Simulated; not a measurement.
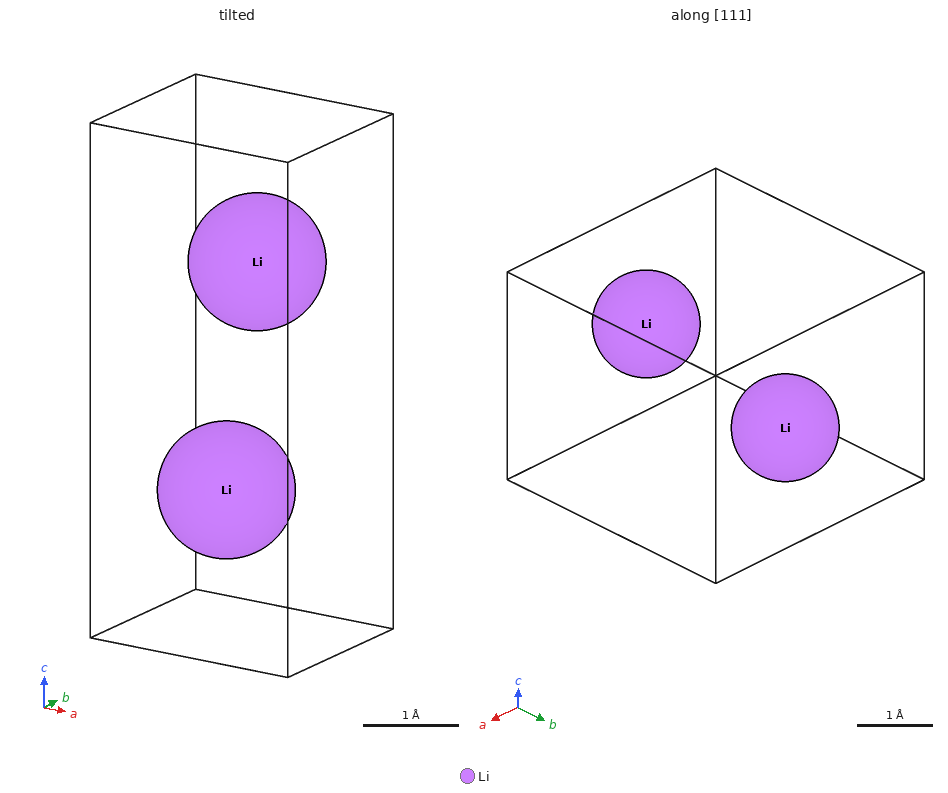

View slightly off an axis and along [111], drawn as a spheres-only model. The conventional unit cell is drawn as a box. Cell: a = 3.235 Å, b = 3.235 Å, c = 5.500 Å, α = 90.00°, β = 90.00°, γ = 120.00°.

- The element is lithium.
- Space group P6_3/mmc (No. 194), lattice primitive hexagonal.
- This arrangement goes by the name hexagonal close-packed (Mg type).
- The cell holds two atoms.
- The Li atoms are each bonded to twelve Li in an anticuboctahedral arrangement at about 3.2 to 3.3 Å.

The structure comes from a measured structure from the Crystallography Open Database. The cell was then strained or its atoms displaced on purpose. An electronic-structure calculation with the program was run on it.

Time and hardware: the PBEsol single point behind this (2 atoms in its input) needed 5.5 s (wall time) on one thread of Arm Neoverse V1, with a peak memory of 0.35 GiB. The host was shared, and the program was a development build.
